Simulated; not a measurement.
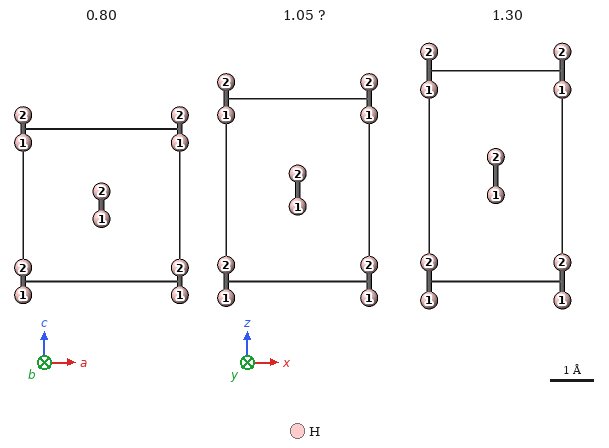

A crystal of H (I4/mmm): the ratio of the cell's length along z to its lengths across, counted as 1 for the reference, is changed at fixed volume (a c/a path), with the atoms kept at their fractional coordinates. x, y and z are the Cartesian axes of the input. Style: ball-and-stick. Shown: the conventional cell (2 times the calculation's cell), along the b axis. Lengths and directions refer to the drawn axes.

The calculation used an electronic-structure code, DFT r2SCAN, scalar-relativistic, plane waves, PAW. Settings: plane-wave cutoff 500 eV; k-point mesh 10 × 10 × 10; occupations gaussian; smearing width 0.05 eV; no spin polarisation. Energies (free energies at the smearing named) are counted from the cell as listed in its source, which wasn't relaxed.

```tsv
axial ratio over its reference value	energy change (meV/atom)
0.80	120.0
0.85	62.4
0.92	16.0
0.96	3.8
1.00	0.0
1.05	?
1.10	19.4
1.20	69.0
1.30	139.0
```

Q: Estimate the missing energy from the other rows, and compare with the calculation.

A: A straight line between the two neighbours gives 9.7 meV/atom. A cubic through the four nearest rows (0.96, 1.00, 1.10, 1.20) gives, with Lagrange weights, (−0.2790)(3.8) + (0.8437)(0.0) + (0.4821)(19.4) + (−0.0469)(69.0) = 5.1 meV/atom. The calculation gives 5.1 meV/atom, so the cubic is right to the digits shown and the straight line 4.6 meV/atom too high, as the curve bends upwards here.

The whole profile:

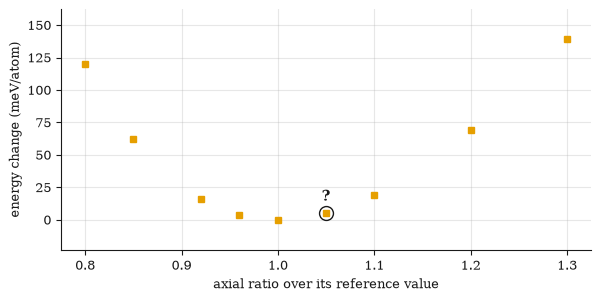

Cost: 9 of the runs behind this (r2SCAN single point; inputs of 2 atoms) needed 2.1 to 2.3 s of wall time each (median 2.1 s), on one thread (processor not recorded). Launch command: `dft run input.yaml --threads 1 --pin off --max-ram 1228MiB --backend cpu --events-out ev --progress --plain --runs-dir out`. The program was a development build.
